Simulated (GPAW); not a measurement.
System: NiAs-type HfC, space group P6_3/mmc, 4 atoms in the cell.

```cif
data_structure
_symmetry_space_group_name_H-M 'P 1'
_symmetry_Int_Tables_number 1
_cell_length_a 3.3429
_cell_length_b 3.3429
_cell_length_c 5.2027
_cell_angle_alpha 90.000
_cell_angle_beta 90.000
_cell_angle_gamma 120.000
_cell_volume 50.35
loop_
_atom_site_label
_atom_site_type_symbol
_atom_site_fract_x
_atom_site_fract_y
_atom_site_fract_z
_atom_site_occupancy
Hf1 Hf 0.33333 0.66667 0.25000 1
Hf2 Hf 0.66667 0.33333 0.75000 1
C1 C 0.00000 0.00000 0.50000 1
C2 C 0.00000 0.00000 0.00000 1
```

GPAW 26.7.0; r2SCAN, GPAW PAW data sets (gpaw-data 1.2.1), no spin polarisation, no spin-orbit coupling, 7×7×4 k mesh, 800 eV cutoff, Fermi-Dirac smearing of 0.05 eV.

Predict the main features of the band structure. The path is Γ–M–K–Γ–A–L–H–A|L–M|K–H.

A metal: 1 band crosses the Fermi level along this path. Bands cross the Fermi level on Γ–M, M–K, K–Γ, Γ–A and K–H, and not on A–L, L–H, H–A and L–M. At Γ the nearest levels lie 1.40 eV below and 1.22 eV above the Fermi level.

The PAW data sets were made with another functional. Spin-orbit coupling is left out, which matters for Hf. The k mesh is thin for a metal, so its Fermi level is uncertain. The usual form of HfC is rocksalt. Bands are joined in order of energy, so crossings between the computed points show as kinks or gaps.

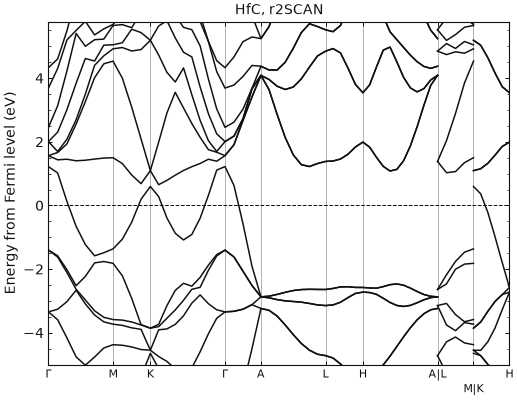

Band structure. Energies are counted from the Fermi level.

The r2SCAN band structure behind this (4 atoms in its input) took 2.1 min (wall time) on one thread of AMD EPYC 9R45 (Zen 5). The host was shared, so the time is rough.
